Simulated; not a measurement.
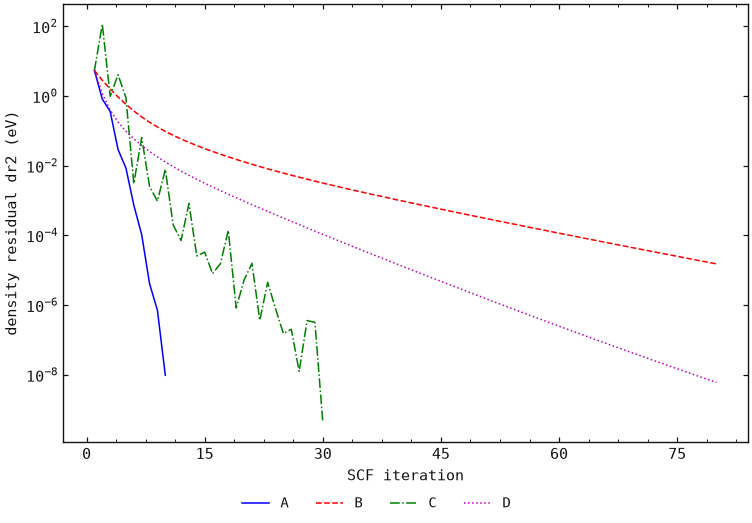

Several SCF runs on one cell, each with SCF settings of its own.
System: MnHg (Pm-3m, 2 atoms in the cell).
Method: DFT, PBE, PAW, plane waves, scalar-relativistic; cutoff 420 eV, 9×9×9 k-mesh, Fermi–Dirac smearing of 0.1 eV, collinear spins.

A: default SCF settings
B: linear mixing, beta 0.05, no preconditioner
C: Broyden, beta 1.0, history 2, no preconditioner
D: linear mixing, beta 0.1, no preconditioner

### How did each run end?

Run A converged in 10 iterations. Run C converged in 30 iterations. Run B stopped unconverged after 80 (slow but unfinished convergence). Run D stopped unconverged after 80 (slow but unfinished convergence, held open by the on-site residual, which isn't drawn).

### Which setting needs the fewest iterations here?

Run A (default SCF settings), with 10 against 30 for the next.

The converged runs agree in energy within 1 meV per atom.

Run times: 4 timed runs behind this (inputs of 2 atoms; 2 unconverged or failed) lasted 2.7 to 8.6 s of wall time each, on 2 threads of Arm Neoverse V1. The hosts were shared, and the program was a development build.
